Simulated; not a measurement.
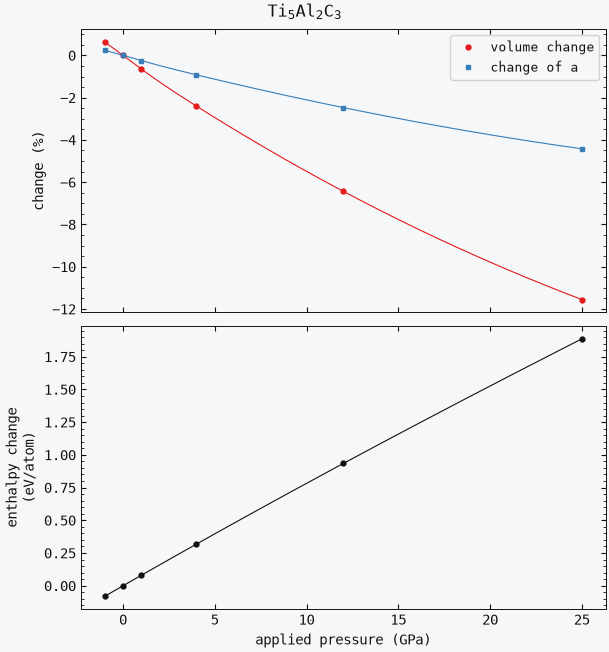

The picture above shows the volume change, change of a and enthalpy change against applied pressure for Ti₅Al₂C₃, space group R-3m (No. 166).

Cell as given: a = 16.168 Å, b = 16.168 Å, c = 16.168 Å, α = 10.81°, β = 10.81°, γ = 10.81°; 10 atoms.

Computed with an electronic-structure code: volume, enthalpy and cell of a crystal along a series of hydrostatic pressures at zero temperature, keeping its symmetry; changes are against the given cell; the k mesh follows the cell and the gap; plane waves with PAW datasets, Γ-centred k mesh; energies extrapolated to zero smearing. Level: PBEsol, no spin polarisation.

```json
{"setting": "wave cutoff", "value": "420 eV"}
{"setting": "occupations", "value": "Gaussian"}
{"setting": "k mesh at zero pressure", "value": "12×12×12"}
{"setting": "smearing width at zero pressure", "value": "0.1 eV"}
```

The change of b equals the change of a; the change of c equals the change of a.

Q: What does the volume change do across the range?

A: It falls from 0.63 % at applied pressure −1 GPa to −11.55 % at 25 GPa.

Q: What does the change of a do across the range?

A: It falls from 0.24 % at applied pressure −1 GPa to −4.42 % at 25 GPa.

Q: How does the enthalpy change vary with applied pressure?

A: It rises from −0.08 eV/atom at applied pressure −1 GPa to 1.89 eV/atom at 25 GPa.

Time and hardware: 6 timed runs behind this (inputs of 10 atoms) needed 3.4 to 8.8 min of wall time each (median 4 min), on 2 threads of AMD EPYC (Zen 3) or Arm Neoverse V1. For example: PBEsol cell relaxation, 8.8 min. Launch command: `dft run input.yaml --threads 2 --pin off --max-ram 5120MiB --backend cpu --events-out ev --progress --plain --runs-dir out`. The hosts were shared with other jobs. The program was a development build.
